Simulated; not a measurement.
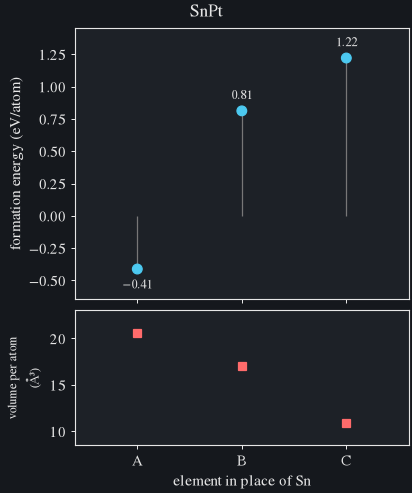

The plot gives the computed formation energies of the crystals made by putting other elements on the sites of Sn, with the volume per atom below, for SnPt, space group P6_3/mmc (No. 194). The labels are replaced by letters. In alphabetical order the cases are: C; Ir; Sb.

The given structure:
```
CELL_PARAMETERS angstrom
4.12410 0.00000 0.00000
-2.06200 3.57160 0.00000
0.00000 0.00000 5.43920
ATOMIC_POSITIONS crystal
Sn 0.33333 0.66667 0.25000
Sn 0.66667 0.33333 0.75000
Pt 0.00000 0.00000 0.00000
Pt 0.00000 0.00000 0.50000
```

Calculation: elements put in turn on all sites of one element of the given relaxed cell, each crystal relaxed again keeping its symmetry; energy over elements is per atom, over the elements' standard states; plane waves with PAW datasets, Γ-centred k mesh; energies extrapolated to zero smearing. Level: PBEsol, no spin polarisation.

wave cutoff 420 eV.

Which letter stands for which element in place of Sn?

A: Sb (−0.41 eV/atom); B: Ir (0.81 eV/atom); C: C (1.22 eV/atom).

Timing: 4 timed runs behind this (PBEsol cell relaxation; inputs of 4 atoms) took 41 to 83 s of wall time each, on one thread of Arm Neoverse V1 or Arm Neoverse V2. The hosts were shared, so the times are rough. The program was a development build.
